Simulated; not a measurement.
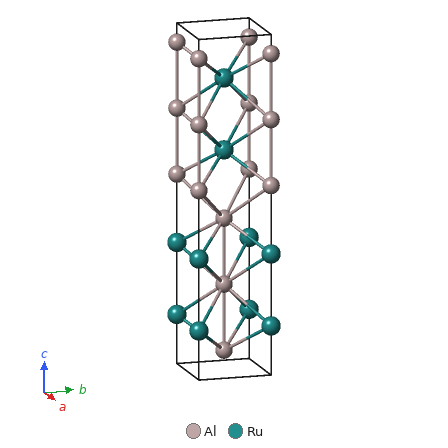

System: Al₃Ru₂, space group I4/mmm (No. 139). The picture shows the cell.

The given structure:
```xyz
10
Lattice="-3.0734 0.0000 0.0000 0.0000 -3.0734 0.0000 0.0000 0.0000 14.2517" Properties=species:S:1:pos:R:3 pbc="T T T"
Al   -1.5367   -1.5367    3.5629
Al   -3.0734   -3.0734   10.6887
Al   -1.5367   -1.5367    0.8018
Al   -3.0734   -3.0734    7.9276
Al   -1.5367   -1.5367    6.3241
Al   -3.0734   -3.0734   13.4499
Ru    0.0000    0.0000    5.0687
Ru   -1.5367   -1.5367   12.1946
Ru    0.0000    0.0000    2.0571
Ru   -1.5367   -1.5367    9.1829
```

Method: rigid slide of a crystal across a plane by tilting cell vector c, one fault a cell, unrelaxed, by plane-wave density functional theory with PAW datasets, free energies less that of the undisturbed cell; scalar-relativistic. Level: PBEsol, no spin polarisation.

```csv
setting,value
wave cutoff,420 eV
k mesh,15×15×4
occupations,Gaussian
smearing width,0.15 eV
k shift,"(0, 0, 0) (mesh steps)"
start,relaxed
height of the cut,0 (fraction of cell vector c)
slip vector,"(1, 0) (multiples of cell vectors a and b)"
```

The points at slip 0.6 and 0.8 follow from computed ones by symmetry.

What does the calculation give for the fault energy and shear traction against slip? The slip takes the values 0.0, 0.1, 0.2, 0.3, 0.4, 0.5, 0.6, 0.8.

The highest fault energy among the points, a lower bound to the barrier to rigid slip along this vector, is 4010 mJ/m² at slip 0.5; no local minimum, hence no metastable fault, shows among the points. The shear traction goes from 0.00 GPa at slip 0.0 to −37.04 GPa at 0.8, not monotonically, with a high of 39.95 GPa at 0.3.

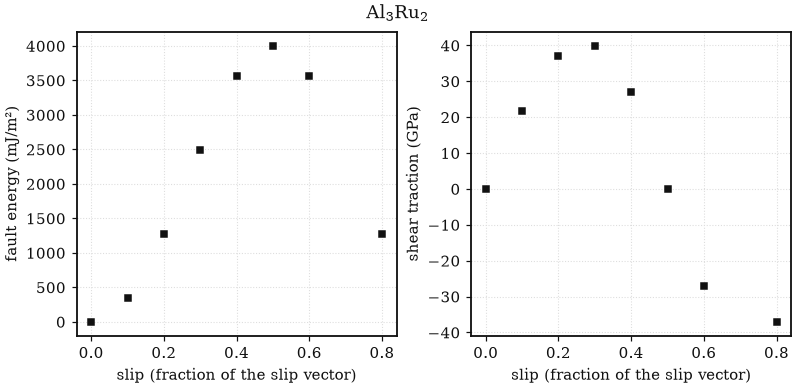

Cost: 6 of the runs behind this (PBEsol single point; inputs of 10 atoms) took 29 to 60 s of wall time each (median 48 s), on 2 threads of Intel Xeon Platinum 8259CL (Skylake/Cascade Lake). Launch command: `dft run input.yaml --threads 2 --pin off --max-ram 5120MiB --backend cpu --events-out ev --progress --plain --runs-dir out`. The hosts were shared with other jobs. The program was a development build.
